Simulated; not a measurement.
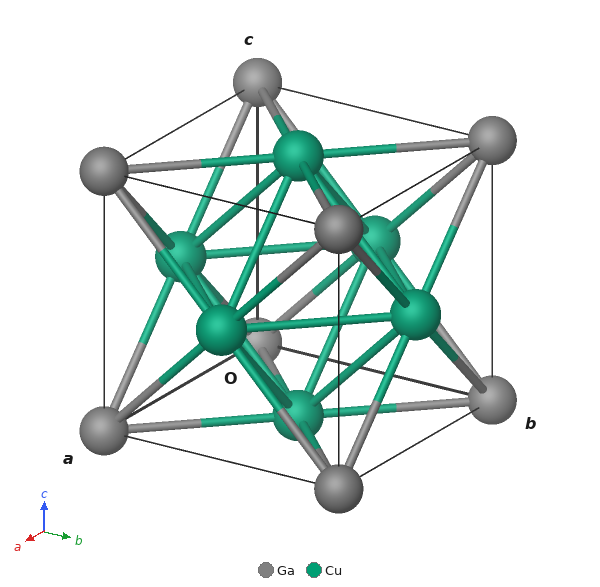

One unit cell is drawn above. Crystal: GaCu3, the input geometry of an electronic-structure calculation (not necessarily at equilibrium). Geometry calculated from the standardised cell; symmetry tolerance 0.002 Å.

```yaml
crystal:
  lattice:
    - [3.64539, 0.00000, 0.00000]
    - [0.00000, 3.64539, 0.00000]
    - [0.00000, 0.00000, 3.64539]
  atoms:
    - { symbol: Ga, position: [0.00000, 0.00000, 0.00000] }
    - { symbol: Cu, position: [0.50000, 0.00000, 0.50000] }
    - { symbol: Cu, position: [0.50000, 0.50000, 0.00000] }
    - { symbol: Cu, position: [0.00000, 0.50000, 0.50000] }
```

Question: What is its point group?

Answer: m-3m (Oh), order 48, cubic system: three fourfold axes, four threefold axes, six twofold axes, nine mirror planes, an inversion centre.

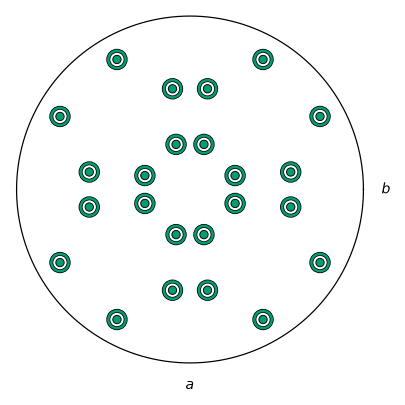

Stereographic projection: filled dots lie in the upper hemisphere, open rings in the lower. The poles are one general form. The c axis points at the viewer.

Question: What does this class allow?

Answer: Class m-3m is centrosymmetric, so neither piezoelectric nor pyroelectric; it is not chiral. Its Laue class is m-3m.

Time and hardware: the PBEsol single point behind this (4 atoms in its input) took 3.1 s of wall time on 2 threads (processor not recorded). The program was a development build.
